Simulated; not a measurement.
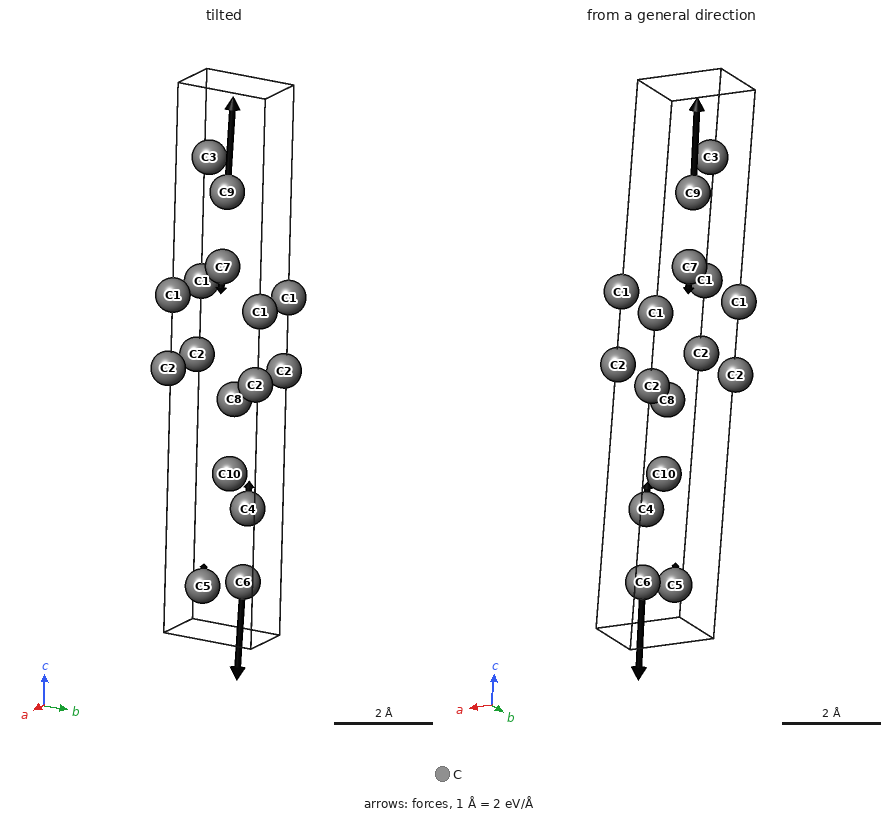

A spheres-only rendering, viewed slightly off an axis and from a general direction. The wireframe shows the simulation cell. The arrows are the computed forces on the atoms.

System: C. Electronic-structure method: unnamed code, DFT LDA, scalar-relativistic, plane waves, PAW. Parameters: a cutoff energy of 420 eV, Brillouin-zone sampling on a 10×10×3 mesh, Gaussian smearing of 0.05 eV, no spin polarisation.

> Are the forces small enough to call this converged?

No. The atoms still feel forces of up to about 3.4 eV/Å, far above a usual threshold of 0.01 to 0.03 eV/Å.

The structure comes from an entry, possibly a prediction, of the Crystallography Open Database. The crystal was then opened or pressed together across a cut. It went into a calculation with the program.

The LDA single point behind this (10 atoms in its input) took 4.8 s (wall time) on 2 threads of Intel Xeon Platinum 8259CL (Skylake/Cascade Lake), with a peak memory of 0.43 GiB. The host was shared, so the time is rough. The program was a development build.
